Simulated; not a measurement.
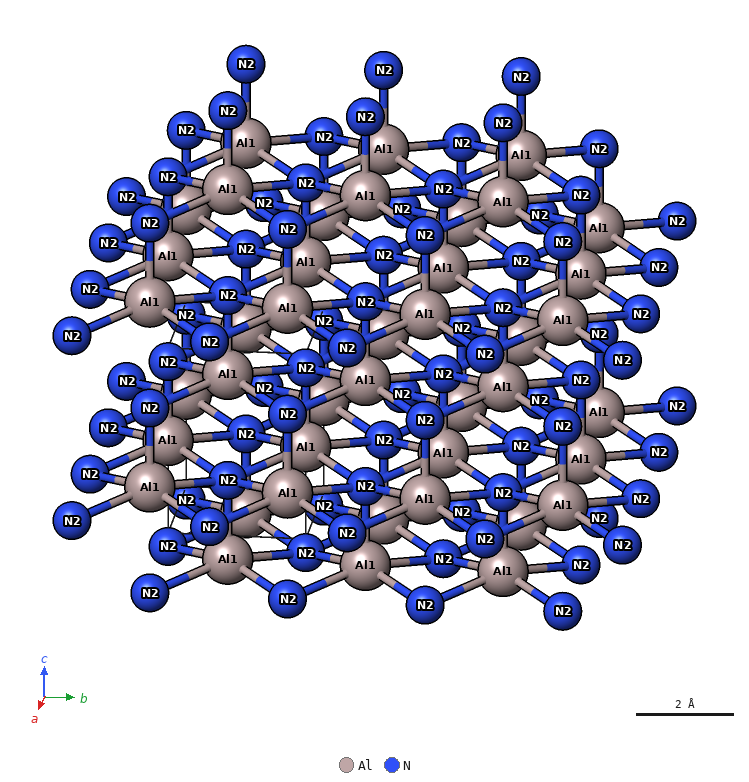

**Figure 1.** The input geometry of run 1 (ball-and-stick view of the cell 2 times as large as that of the calculation, set on its symmetry axes, repeated 2 × 3 × 2, seen at an oblique angle; bonded neighbours outside the cell are drawn too; atoms are numbered from 1 in the order of the input). Near neighbours in the crystal (not all of them lie inside the picture): Al has 5 N at 1.73 to 2.06 Å; N has 5 Al at 1.73 to 2.06 Å.

# Two runs on AlN

System: AlN (2 atoms in the cell).
Method of run 1: DFT LDA, scalar-relativistic, plane waves, PAW, no spin polarisation.

The structure derives from a Materials Project entry. Text and figures count atoms from 1; the logs count them from 0 in places.

## The input, run 1
```yaml
crystal:
  lattice:
    - [0.0, 2.034518, 2.034518]
    - [2.034518, 0.0, 2.034518]
    - [2.034518, 2.034518, 0.0]
  atoms:
    - { symbol: Al, position: [0.5, 0.5, 0.5] }
    - { symbol: "N", position: [0.0737275364, -0.0737275364, -0.0737275364] }
basis:
  ecutwfc: 420
kpoints:
  mp_grid: { grid: [10, 10, 10] }
hamiltonian:
  xc: lda
scf:
  occupations: { method: gaussian, width: 0.05 }
output:
  forces: true
  stress: true
  eigenvalues: true
```

Command:
```bash
dft run input.yaml --threads 1 --pin off --max-ram 1228MiB --backend cpu --events-out ev --progress --plain --runs-dir out
```

Hardware: 1 thread of an x86-64 CPU, shared host.

## Output, shortened to warnings, some set-up lines, iterations and results (run 1)
```
Basis set: ecut = 420 eV, 331 PW (Γ)
Symmetry: 8 space group operations
k-points: 102 of 1000 (time reversal used)
Initial density: superposition of atomic densities (neutral atoms: chi_scale 0, normalization atom), corrected by the library's trained network
[...]
SCF iter   1: F=—  HF=-889.251275 eV  |F-HF|=—  |Δ(HF+E_count)|=         —  Δρ=9.58e-3  dr2=1.53e-2  ethr=1.77e-3  ⟨swp⟩=4.7  Hψ=5800  notcnv=0
SCF iter   2: F=—  HF=-889.246749 eV  |F-HF|=—  |Δ(HF+E_count)|=   4.53e-3  Δρ=4.57e-3  dr2=1.61e-3  ethr=1.92e-4  ⟨swp⟩=2.3  Hψ=2124  notcnv=0
SCF iter   3: F=—  HF=-889.246209 eV  |F-HF|=—  |Δ(HF+E_count)|=   5.40e-4  Δρ=1.66e-3  dr2=1.71e-4  ethr=2.02e-5  ⟨swp⟩=2.5  Hψ=1203  notcnv=0
SCF iter   4: F=—  HF=-889.246138 eV  |F-HF|=—  |Δ(HF+E_count)|=   7.05e-5  Δρ=1.91e-4  dr2=2.01e-6  ethr=2.13e-6  ⟨swp⟩=1.2  Hψ=853  notcnv=0
SCF iter   5: F=—  HF=-889.246138 eV  |F-HF|=—  |Δ(HF+E_count)|=   3.56e-7  Δρ=1.45e-5  dr2=1.04e-8  ethr=2.52e-8  ⟨swp⟩=2.0  Hψ=1222  notcnv=0
SCF iter   6: F=-889.246138 eV  HF=-889.246138 eV  |F-HF|=8.33e-11  |Δ(HF+E_count)|=   3.32e-9  Δρ=1.46e-6  dr2=1.97e-10  ethr=1.30e-10  ⟨swp⟩=2.4  Hψ=2982  notcnv=0
SCF 1 converged in 6 iterations: F = -889.246138 eV  dr2 = 1.97e-10
SCF converged after 6 iterations
Free energy (F): -889.246138 eV
Harris-Foulkes:  -889.246138 eV  (|F-HF|=8.33e-11)
Internal energy: -889.246138 eV  (E = F + TS)
E sigma→0 (E₀):  -889.246138 eV
Fermi energy:    12.598839 eV
--- Per-component energies (eV) ---
  E_band       = 34.726484
  E_kinetic    = 162.886113
  E_local      = -177.330013  (includes V_loc(G=0)·N_el)
  E_nonlocal   = 56.956182
  E_hartree    = 63.193446
  E_xc         = -102.068069
  E_vxc        = -109.541966  (∫ρ·V_xc dr)
  E_paw        = -561.933744  (= ΣΔE_a)
  E_vpaw       = -24.630979  (= ΣTr[D̂ρ^β])
  E_aug_tail   = 0.000093  (compensation charges beyond the density's cutoff)
  E_ewald      = -331.085906
  E_core_change = 0.135761  (= ΣΔE_core)
  E_smearing   = -0.000000  (= −TS)
  E_closure    = 0.000000  (closes the sum)
  Σ components = -889.246138   (vs F -889.246138, Δ=0.00e0)
--- Forces (eV/Å), atoms counted from 1 ---
  atom   1  Al    -3.43617982    -0.00000000     0.00000000
  atom   2  N      3.43617181    -0.00000000     0.00000000
  max |Σ_I F_I| component: 8.01e-6 eV/Å
--- Stress (GPa, compression-positive) ---
       40.143463       0.000000       0.000000
        0.000000     -13.492948      -0.000000
        0.000000      -0.000000     -13.492948
  P = ⅓ Tr σ = 4.3859 GPa (43.859 kbar)
```

For run 2 the input was changed thus:
```diff
-    - { symbol: "N", position: [0.0737275364, -0.0737275364, -0.0737275364] }
+    - { symbol: "N", position: [0.0, 0.0, -0.1474550729] }
```

Predict how the results change.

With the same functional and potentials, run 2 lies 120.4 meV per atom higher. The gap on the mesh goes from 4.08 to 3.73 eV. The pressure goes from 4.39 to 16.11 GPa. The largest force goes from 3.436 to 3.324 eV/Å. The number of SCF iterations is the same. The irreducible k-points go from 102 to 171.

## Output, shortened to warnings, some set-up lines, iterations and results (run 2)
```
Basis set: ecut = 420 eV, 331 PW (Γ)
Symmetry: 4 space group operations
k-points: 171 of 1000 (time reversal used)
Initial density: superposition of atomic densities (neutral atoms: chi_scale 0, normalization atom), corrected by the library's trained network
[...]
SCF iter   1: F=—  HF=-889.011176 eV  |F-HF|=—  |Δ(HF+E_count)|=         —  Δρ=1.04e-2  dr2=1.80e-2  ethr=1.77e-3  ⟨swp⟩=4.8  Hψ=9880  notcnv=0
SCF iter   2: F=—  HF=-889.005995 eV  |F-HF|=—  |Δ(HF+E_count)|=   5.18e-3  Δρ=4.83e-3  dr2=1.83e-3  ethr=2.25e-4  ⟨swp⟩=2.3  Hψ=3567  notcnv=0
SCF iter   3: F=—  HF=-889.005383 eV  |F-HF|=—  |Δ(HF+E_count)|=   6.12e-4  Δρ=1.76e-3  dr2=1.92e-4  ethr=2.29e-5  ⟨swp⟩=2.6  Hψ=2078  notcnv=0
SCF iter   4: F=—  HF=-889.005311 eV  |F-HF|=—  |Δ(HF+E_count)|=   7.20e-5  Δρ=1.96e-4  dr2=2.25e-6  ethr=2.41e-6  ⟨swp⟩=1.1  Hψ=1390  notcnv=0
SCF iter   5: F=—  HF=-889.005310 eV  |F-HF|=—  |Δ(HF+E_count)|=   5.39e-7  Δρ=1.43e-5  dr2=1.09e-8  ethr=2.81e-8  ⟨swp⟩=2.0  Hψ=2035  notcnv=0
SCF iter   6: F=-889.005310 eV  HF=-889.005310 eV  |F-HF|=2.60e-11  |Δ(HF+E_count)|=   3.43e-9  Δρ=1.62e-6  dr2=1.28e-10  ethr=1.36e-10  ⟨swp⟩=2.1  Hψ=4620  notcnv=0
SCF 1 converged in 6 iterations: F = -889.005310 eV  dr2 = 1.28e-10
SCF converged after 6 iterations
Free energy (F): -889.005310 eV
Harris-Foulkes:  -889.005310 eV  (|F-HF|=2.60e-11)
Internal energy: -889.005310 eV  (E = F + TS)
E sigma→0 (E₀):  -889.005310 eV
Fermi energy:    12.428070 eV
--- Per-component energies (eV) ---
  E_band       = 34.214319
  E_kinetic    = 164.022193
  E_local      = -181.754475  (includes V_loc(G=0)·N_el)
  E_nonlocal   = 57.671444
  E_hartree    = 64.536635
  E_xc         = -102.312408
  E_vxc        = -109.814809  (∫ρ·V_xc dr)
  E_paw        = -562.288978  (= ΣΔE_a)
  E_vpaw       = -24.983452  (= ΣTr[D̂ρ^β])
  E_aug_tail   = 0.000093  (compensation charges beyond the density's cutoff)
  E_ewald      = -329.015576
  E_core_change = 0.135761  (= ΣΔE_core)
  E_smearing   = -0.000000  (= −TS)
  E_closure    = 0.000000  (closes the sum)
  Σ components = -889.005310   (vs F -889.005310, Δ=0.00e0)
--- Forces (eV/Å), atoms counted from 1 ---
  atom   1  Al    -2.35041957    -2.35041957     0.00000000
  atom   2  N      2.35041939     2.35041939     0.00000000
  max |Σ_I F_I| component: 1.80e-7 eV/Å
--- Stress (GPa, compression-positive) ---
       31.791714      -7.499837      -0.000000
       -7.499837      31.791714       0.000000
       -0.000000       0.000000     -15.249061
  P = ⅓ Tr σ = 16.1115 GPa (161.115 kbar)
```

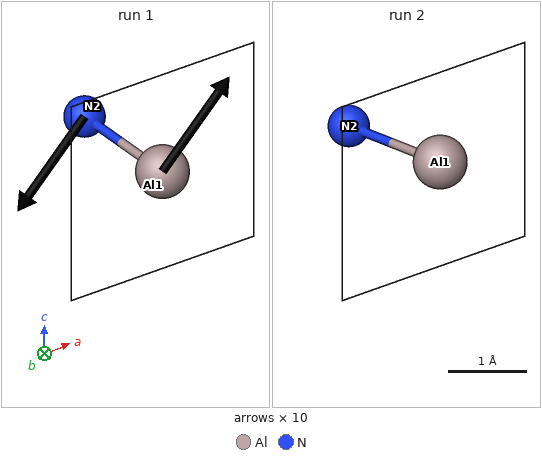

**Figure 2.** The two input geometries at one scale (ball-and-stick view of the cell of the calculation, along the b axis). The black arrows on the first give the shifts of the atoms relative to the cell, magnified 10 times. The largest moves, 0.15 Å, are those of Al1 and N2. Largest moves by element: Al 0.15 Å, N 0.15 Å. The cell stays as it was. Among the contacts that change: Al1–N2 2.057 → 2.354 Å.

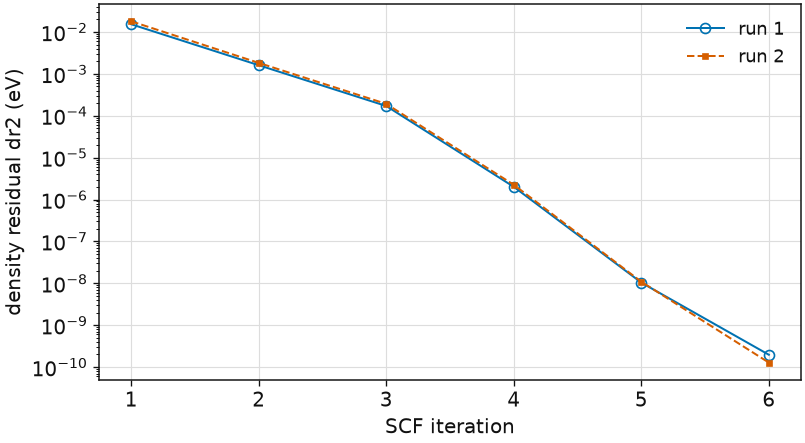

**Figure 3.** Convergence of the two runs: density residual dr2 against the SCF iteration. Run 1 takes 6 iterations in all, and run 2 takes 6.

## The two runs side by side

| quantity | run 1 | run 2 |
| --- | --- | --- |
| outcome | converged | converged |
| free energy per atom (eV) | −444.6231 | −444.5027 |
| gap on the mesh (eV) | 4.08 | 3.73 |
| pressure (GPa) | 4.39 | 16.11 |
| largest force (eV/Å) | 3.436 | 3.324 |
| SCF iterations | 6 | 6 |
| irreducible k-points | 102 | 171 |
| plane waves at Γ | 331 | 331 |
| wall time (shared host) | 1.1 s | 1.5 s |
